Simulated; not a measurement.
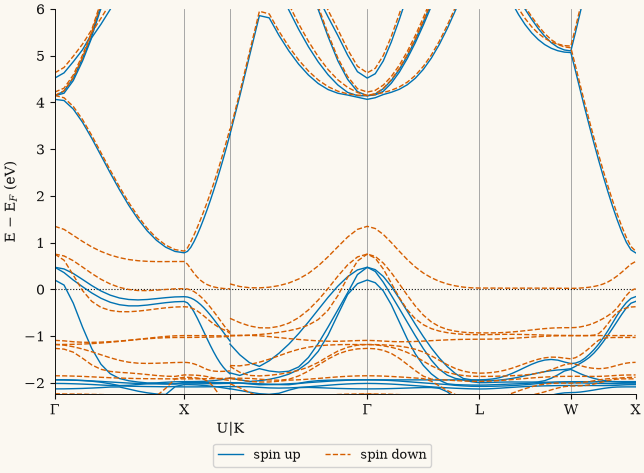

Band structure. Energies are counted from the Fermi level.

Which of these calculations gave it?
A. GdTiGe, space group P4/nmm (No. 129), 6 atoms in the cell, GdTiGe type; PBE+U
B. LaNbO₄, space group I4_1/a (No. 88), 12 atoms in the cell, scheelite type; PBE
C. YbN, space group Fm-3m, 2 atoms in the cell, rocksalt type; r2SCAN

C. A metal: bands cross the Fermi level along this path. At Γ the nearest levels lie 1.09 eV below and 0.20 eV above the Fermi level. A face-centred cubic lattice: the path Γ–X–U|K–Γ–L–W–X runs through the special points of its Brillouin zone.

Level of theory: DFT r2SCAN, scalar-relativistic, plane waves, PAW, spin-polarised, 12×12×12 k mesh, 500 eV cutoff.

Spin-orbit coupling is left out, which matters for Yb.

Timing: 3 timed runs behind this (inputs of 2 to 12 atoms) took 14 to 42 s of wall time each, on 2 to 4 threads of AMD EPYC 9R45 (Zen 5) or Arm Neoverse V1. The hosts were shared, and the program was a development build.
